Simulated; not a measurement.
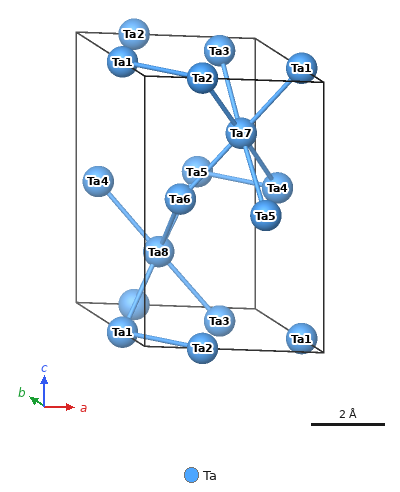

**Figure 1.** The structure as given in the input (ball-and-stick view of the cell of the calculation, seen slightly off an axis; atoms are numbered from 1 in the order of the input). An atom can appear more than once, as a periodic image.

# Ta: one change and its effect

System: Ta (P6₃22, 8 atoms in the cell).
Method of the first run: DFT, PBEsol, dispersion d4, plane waves, PAW, no spin polarisation.

The structure derives from a Materials Project entry. Text and figures count atoms from 1; the logs count them from 0 in places.

Input file, the first run:
```yaml
crystal:
  lattice:
    - [4.9704539729, 0.0, 0.0]
    - [-2.4852269865, 4.3045394089, 0.0]
    - [0.0, 0.0, 7.698900372]
  atoms:
    - { symbol: Ta, position: [0.0, 0.3231711746, 0.0] }
    - { symbol: Ta, position: [0.3231711746, 0.0, 0.0] }
    - { symbol: Ta, position: [0.6768288254, 0.6768288254, 0.0] }
    - { symbol: Ta, position: [1.0, 0.6768288254, 0.5] }
    - { symbol: Ta, position: [0.6768288254, 0.0, 0.5] }
    - { symbol: Ta, position: [0.3231711746, 0.3231711746, 0.5] }
    - { symbol: Ta, position: [0.6666666667, 0.3333333333, 0.75] }
    - { symbol: Ta, position: [0.3333333333, 0.6666666667, 0.25] }
basis:
  ecutwfc: 420
kpoints:
  mp_grid: { grid: [12, 12, 6] }
hamiltonian:
  xc: pbesol
  dispersion: d4
scf:
  occupations: { method: gaussian, width: 0.15 }
output:
  forces: true
  eigenvalues: true
  stress: true
```

Launched with:
```bash
dft run input.yaml --threads 2 --pin off --max-ram 5120MiB --backend cpu --events-out ev --progress --plain --runs-dir out
```

Hardware: 2 threads of Intel Xeon (Granite Rapids), 32 GiB of memory available, shared host.

Output, shortened to warnings, some set-up lines, iterations and results (the first run):
```
Basis set: ecut = 420 eV, 3199 PW (Γ), exchange–correlation on 72×72×108 points (8 copies of the dense FFT grid, shifted against one another)
Symmetry: 12 space group operations
k-points: 76 of 864 (time reversal used)
Initial density: superposition of atomic densities (neutral atoms: chi_scale 0, normalization atom), corrected by the library's trained network
[...]
SCF iter   1: F=—  HF=-78441.562041 eV  |F-HF|=—  |Δ(HF+E_count)|=         —  Δρ=7.40e-3  dr2=1.50e-1  ethr=1.77e-3  ⟨swp⟩=6.2  Hψ=19274  notcnv=0
SCF iter   2: F=—  HF=-78441.540522 eV  |F-HF|=—  |Δ(HF+E_count)|=   2.15e-2  Δρ=4.10e-3  dr2=4.43e-2  ethr=1.44e-4  ⟨swp⟩=1.0  Hψ=5563  notcnv=0
SCF iter   3: F=—  HF=-78441.529641 eV  |F-HF|=—  |Δ(HF+E_count)|=   1.09e-2  Δρ=7.05e-4  dr2=1.68e-3  ethr=4.26e-5  ⟨swp⟩=2.0  Hψ=6052  notcnv=0
SCF iter   4: F=—  HF=-78441.529234 eV  |F-HF|=—  |Δ(HF+E_count)|=   4.07e-4  Δρ=2.69e-4  dr2=2.37e-4  ethr=1.62e-6  ⟨swp⟩=2.0  Hψ=5936  notcnv=0
SCF iter   5: F=—  HF=-78441.529172 eV  |F-HF|=—  |Δ(HF+E_count)|=   6.17e-5  Δρ=6.36e-5  dr2=8.08e-6  ethr=2.28e-7  ⟨swp⟩=2.0  Hψ=6041  notcnv=0
SCF iter   6: F=—  HF=-78441.529196 eV  |F-HF|=—  |Δ(HF+E_count)|=   2.41e-5  Δρ=1.16e-5  dr2=2.16e-7  ethr=7.77e-9  ⟨swp⟩=2.0  Hψ=6067  notcnv=0
SCF iter   7: F=-78441.529196 eV  HF=-78441.529196 eV  |F-HF|=3.13e-9  |Δ(HF+E_count)|=   5.64e-8  Δρ=2.34e-6  dr2=1.29e-8  ethr=9.62e-11  ⟨swp⟩=10.8  Hψ=18647  notcnv=0
SCF 1 converged in 7 iterations: F = -78441.529196 eV  dr2 = 1.29e-8
SCF converged after 7 iterations
Free energy (F): -78441.529196 eV
Harris-Foulkes:  -78441.529196 eV  (|F-HF|=3.13e-9)
Internal energy: -78441.439002 eV  (E = F + TS)
E sigma→0 (E₀):  -78441.484099 eV
Entropy (-TS):   -0.090195 eV (-11.274 meV/atom)
Fermi energy:    15.933493 eV
--- Per-component energies (eV) ---
  E_band       = -1140.024077
  E_kinetic    = 2943.737381
  E_local      = -6176.471592  (includes V_loc(G=0)·N_el)
  E_nonlocal   = 156.530379
  E_hartree    = 2245.506051
  E_xc         = -1734.424904
  E_vxc        = -1628.710584  (∫ρ·V_xc dr)
  E_paw        = -66185.309101  (= ΣΔE_a)
  E_vpaw       = -926.123149  (= ΣTr[D̂ρ^β])
  E_aug_tail   = 0.001171  (compensation charges beyond the density's cutoff)
  E_ewald      = -9691.407260
  E_disp       = -1.310298  (pairwise vdW)
  E_core_change = 1.709172  (= ΣΔE_core)
  E_smearing   = -0.090195  (= −TS)
  E_closure    = 0.000000  (closes the sum)
  Σ components = -78441.529196   (vs F -78441.529196, Δ=0.00e0)
--- Forces (eV/Å), atoms counted from 1 ---
  atom   1  Ta     0.40290833    -0.69785770     0.00000000
  atom   2  Ta    -0.80581666    -0.00000000    -0.00000000
  atom   3  Ta     0.40290833     0.69785770     0.00000000
  atom   4  Ta    -0.40290833     0.69785770    -0.00000000
  atom   5  Ta     0.80581666     0.00000000     0.00000000
  atom   6  Ta    -0.40290833    -0.69785770    -0.00000000
  atom   7  Ta     0.00000000    -0.00000000     0.00000000
  atom   8  Ta    -0.00000000     0.00000000     0.00000000
  max |Σ_I F_I| component: 3.42e-16 eV/Å
--- Stress (GPa, compression-positive) ---
        9.230979       0.000000       0.000000
        0.000000       9.230979       0.000000
        0.000000       0.000000      12.706816
  P = ⅓ Tr σ = 10.3896 GPa (103.896 kbar)
```

For the second run the input was changed thus:
```diff
-  dispersion: d4
```

Predict how the results change.

The total energies belong to different models, so their difference says nothing on which is more stable or more accurate. The pressure goes from 10.39 to 11.60 GPa. The dispersion correction adds attraction between all atoms, which pulls the cell inwards and lowers the pressure. The number of SCF iterations is the same.

Output, shortened to warnings, some set-up lines, iterations and results (the second run):
```
Basis set: ecut = 420 eV, 3199 PW (Γ), exchange–correlation on 72×72×108 points (8 copies of the dense FFT grid, shifted against one another)
Symmetry: 12 space group operations
k-points: 76 of 864 (time reversal used)
Initial density: superposition of atomic densities (neutral atoms: chi_scale 0, normalization atom), corrected by the library's trained network
[...]
SCF iter   1: F=—  HF=-78440.251743 eV  |F-HF|=—  |Δ(HF+E_count)|=         —  Δρ=7.40e-3  dr2=1.50e-1  ethr=1.77e-3  ⟨swp⟩=6.2  Hψ=19274  notcnv=0
SCF iter   2: F=—  HF=-78440.230224 eV  |F-HF|=—  |Δ(HF+E_count)|=   2.15e-2  Δρ=4.10e-3  dr2=4.43e-2  ethr=1.44e-4  ⟨swp⟩=1.0  Hψ=5563  notcnv=0
SCF iter   3: F=—  HF=-78440.219343 eV  |F-HF|=—  |Δ(HF+E_count)|=   1.09e-2  Δρ=7.05e-4  dr2=1.68e-3  ethr=4.26e-5  ⟨swp⟩=2.0  Hψ=6052  notcnv=0
SCF iter   4: F=—  HF=-78440.218936 eV  |F-HF|=—  |Δ(HF+E_count)|=   4.07e-4  Δρ=2.69e-4  dr2=2.37e-4  ethr=1.62e-6  ⟨swp⟩=2.0  Hψ=5936  notcnv=0
SCF iter   5: F=—  HF=-78440.218874 eV  |F-HF|=—  |Δ(HF+E_count)|=   6.17e-5  Δρ=6.36e-5  dr2=8.08e-6  ethr=2.28e-7  ⟨swp⟩=2.0  Hψ=6041  notcnv=0
SCF iter   6: F=—  HF=-78440.218899 eV  |F-HF|=—  |Δ(HF+E_count)|=   2.41e-5  Δρ=1.16e-5  dr2=2.16e-7  ethr=7.77e-9  ⟨swp⟩=2.0  Hψ=6067  notcnv=0
SCF iter   7: F=-78440.218899 eV  HF=-78440.218899 eV  |F-HF|=3.13e-9  |Δ(HF+E_count)|=   5.64e-8  Δρ=2.34e-6  dr2=1.29e-8  ethr=9.62e-11  ⟨swp⟩=10.8  Hψ=18647  notcnv=0
SCF 1 converged in 7 iterations: F = -78440.218899 eV  dr2 = 1.29e-8
SCF converged after 7 iterations
Free energy (F): -78440.218899 eV
Harris-Foulkes:  -78440.218899 eV  (|F-HF|=3.13e-9)
Internal energy: -78440.128704 eV  (E = F + TS)
E sigma→0 (E₀):  -78440.173801 eV
Entropy (-TS):   -0.090195 eV (-11.274 meV/atom)
Fermi energy:    15.933493 eV
--- Per-component energies (eV) ---
  E_band       = -1140.024077
  E_kinetic    = 2943.737381
  E_local      = -6176.471592  (includes V_loc(G=0)·N_el)
  E_nonlocal   = 156.530379
  E_hartree    = 2245.506051
  E_xc         = -1734.424904
  E_vxc        = -1628.710584  (∫ρ·V_xc dr)
  E_paw        = -66185.309101  (= ΣΔE_a)
  E_vpaw       = -926.123149  (= ΣTr[D̂ρ^β])
  E_aug_tail   = 0.001171  (compensation charges beyond the density's cutoff)
  E_ewald      = -9691.407260
  E_core_change = 1.709172  (= ΣΔE_core)
  E_smearing   = -0.090195  (= −TS)
  E_closure    = 0.000000  (closes the sum)
  Σ components = -78440.218899   (vs F -78440.218899, Δ=0.00e0)
--- Forces (eV/Å), atoms counted from 1 ---
  atom   1  Ta     0.40321871    -0.69839528     0.00000000
  atom   2  Ta    -0.80643741    -0.00000000    -0.00000000
  atom   3  Ta     0.40321871     0.69839528     0.00000000
  atom   4  Ta    -0.40321871     0.69839528    -0.00000000
  atom   5  Ta     0.80643741     0.00000000     0.00000000
  atom   6  Ta    -0.40321871    -0.69839528    -0.00000000
  atom   7  Ta     0.00000000    -0.00000000     0.00000000
  atom   8  Ta     0.00000000     0.00000000     0.00000000
  max |Σ_I F_I| component: 1.11e-16 eV/Å
--- Stress (GPa, compression-positive) ---
       10.447474       0.000000       0.000000
       -0.000000      10.447474       0.000000
        0.000000       0.000000      13.915132
  P = ⅓ Tr σ = 11.6034 GPa (116.034 kbar)
```

The two runs side by side:

| quantity | the first run | the second run |
| --- | --- | --- |
| outcome | converged | converged |
| free energy per atom (eV) | −9805.1911 | −9805.0274 |
| energy per atom, smearing taken to zero (eV) | −9805.1855 | −9805.0217 |
| gap on the mesh (eV) | 0.00 | 0.00 |
| pressure (GPa) | 10.39 | 11.60 |
| largest force (eV/Å) | 0.806 | 0.806 |
| SCF iterations | 7 | 7 |
| irreducible k-points | 76 | 76 |
| plane waves at Γ | 3199 | 3199 |
| wall time (shared host) | 14 s | 13 s |

For both runs: Spin–orbit coupling is left out, which matters for Ta. For the first run: The cell is under a pressure of 10.4 GPa at this level, so it is not at its volume of zero pressure. For the second run: The cell is under a pressure of 11.6 GPa at this level, so it is not at its volume of zero pressure.
